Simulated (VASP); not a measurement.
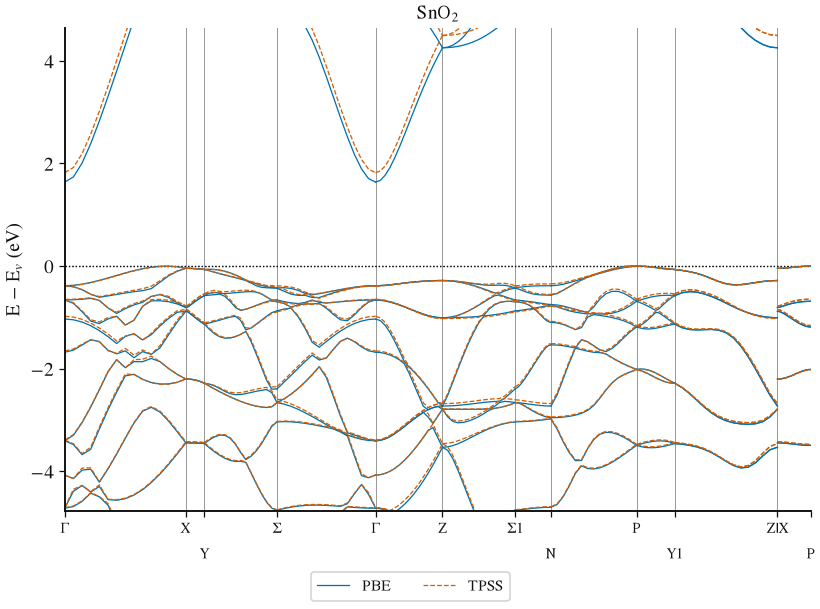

Band structures of SnO₂, space group I4_1/amd, 6 atoms in the primitive cell (a = 4.000 Å, c = 10.247 Å (tetragonal axes)), by two methods on the same cell. Each is counted from its own valence-band top.

How do the methods compare?

Answer. PBE gives a gap of 1.64 eV along the path and TPSS gives a gap of 1.82 eV along the path. Over the top 3 filled bands the two differ by 0.01 eV on average.

Settings. PBE: VASP PAW PBE potentials, release 64 (Sn_d, O), no spin polarisation, no spin-orbit coupling, 9×9×9 k mesh, 520 eV cutoff, Fermi-Dirac smearing of 0.05 eV (VASP). TPSS: VASP PAW PBE potentials, release 64 (Sn_d, O), no spin polarisation, no spin-orbit coupling, 9×9×9 k mesh, 520 eV cutoff, Fermi-Dirac smearing of 0.05 eV (VASP).

In reduced coordinates of the cell that was run, X is (−0.5, 0.5, 0), Y is (−0.5, 0.5, −0.076), Σ is (−0.288, 0.288, −0.288), Z is (0.5, 0.5, −0.5), Σ1 is (0.288, 0.712, −0.712), N is (0, 0.5, −0.5), P is (−0.25, 0.75, −0.25) and Y1 is (0.076, 0.924, −0.5). LDA, GGA and most meta-GGA functionals understate gaps. The usual form of SnO2 is rutile. TPSS: the PAW data sets were made with another functional.

Wall time of the runs with 6 atoms in the input: PBE band structure, 14 min; TPSS band structure, 57 min. They ran on one MPI rank of AMD EPYC 9R45 (Zen 5). Launch command: `mpirun -np 1 vasp_std > vasp.out`. This isn't a like-for-like benchmark. The hosts were shared with other jobs, which can slow a run.
